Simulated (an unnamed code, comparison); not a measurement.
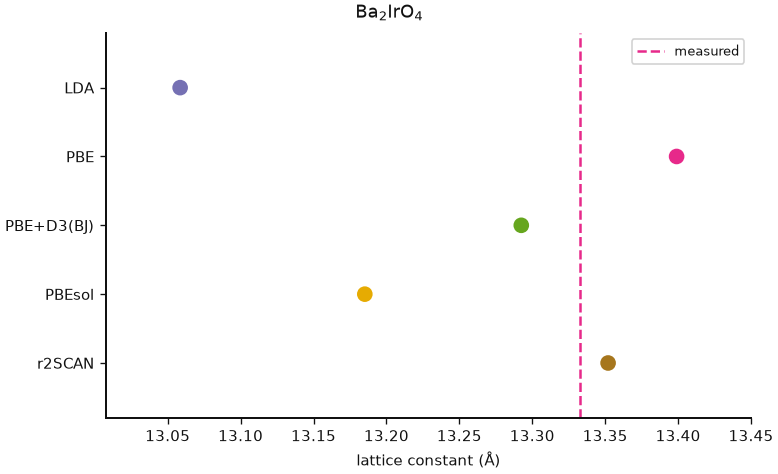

The figure shows the lattice constant c (I4/mmm, standard setting) by several levels of theory beside the measured value for Ba₂IrO₄, space group I4/mmm (No. 139).

Calculation (unnamed code): density functional and related methods for the ideal system with static nuclei, beside a published experiment.

The measurement: bulk material from high-pressure synthesis, quoted.

Settings: LDA: 420 eV, k mesh 12×12×12, own relaxed cell; PBE: 420 eV, k mesh 12×12×12, own relaxed cell; PBE+D3(BJ): 420 eV, k mesh 12×12×12, own relaxed cell; PBEsol: 420 eV, k mesh 12×12×12, own relaxed cell; r2SCAN: 500 eV, k mesh 12×12×12, own relaxed cell.

### What is the measured value?

The measured value is 13.333 Å.

### Which level comes nearest, and how far is each from the measurement?

Nearest: r2SCAN. From nearest to farthest: r2SCAN 13.35 (+0.1 %); PBE+D3(BJ) 13.29 (−0.3 %); PBE 13.40 (+0.5 %); PBEsol 13.19 (−1.1 %); LDA 13.06 (−2.1 %) (values in Å).

Caveats: measured value quoted from an earlier experiment; about the measurement: Literature value for bulk material synthesized under high pressure; about the measurement and the calculation: same lattice constant of the same unstrained tetragonal bulk phase, measured value quoted from the literature; runs made as convergence tests (coarser mesh, lower cutoff, thinner slab) are left out here.

Notes kept with the whole set of runs made for this paper; some concern runs or levels that aren't shown here:
- Warning in the output of PBE, cutoff lowered to 240 eV probe on 6×6×6, PBE, cutoff lowered to 240 eV relax on 12×12×12, PBE, cutoff lowered to 240 eV tightm on 12×12×12: Warning: basis.ecutwfc = 240 eV is below the records' recommended 420 eV, and the density's cutoff is lower with it unless basis.ecutrho_ratio is high enough to keep the records' density cutoff: compare with a run at a higher cutoff
- Cells, moduli and phonons were computed without spin-orbit coupling.
- The levels marked 'coarse k mesh' or 'cutoff lowered' are unconverged on purpose, to show what the saving costs.
- The runs used are flagged as follows: the cutoff lies below the one recommended for the datasets (PBE, cutoff lowered to 240 eV probe on 6×6×6, PBE, cutoff lowered to 240 eV relax on 12×12×12, PBE, cutoff lowered to 240 eV tightm on 12×12×12).
- The levels differ in their occupations: smearing of 0.15 eV for PBE, coarse k mesh, PBE, cutoff lowered to 240 eV, PBE, PBEsol, r2SCAN; smearing of 0.1 eV for LDA, PBE+D3(BJ).

The computed values:

```
    source  lattice constant (Å)
       LDA                 13.06
       PBE                 13.40
PBE+D3(BJ)                 13.29
    PBEsol                 13.19
    r2SCAN                 13.35
  measured                 13.33
```

Time and hardware: 15 of the runs behind this (unnamed code; inputs of 7 atoms) needed 4.1 s to 10 min of wall time each (median 2.6 min), on 1 to 4 threads of various AMD EPYC, Arm Neoverse and Intel Xeon processors. For example: PBE single point (2 runs), 4.1 to 4.4 s each on one thread; r2SCAN single point, 5.6 s on 4 threads; r2SCAN cell relaxation (2 runs), 2.4 to 2.6 min each on 4 threads; PBE+D3(BJ) cell relaxation, 2.7 min on 2 threads; PBEsol cell relaxation (2 runs), 3.7 to 4.1 min each on 2 threads; PBE cell relaxation (5 runs), 24 s to 10 min each on 1 to 2 threads. Launch command of the longest: `dft run input.yaml --threads 1 --pin off --max-ram 2560MiB --backend cpu --events-out ev --progress --plain --runs-dir out`. This isn't a like-for-like benchmark. The hosts were shared with other jobs. The unnamed code was a development build.
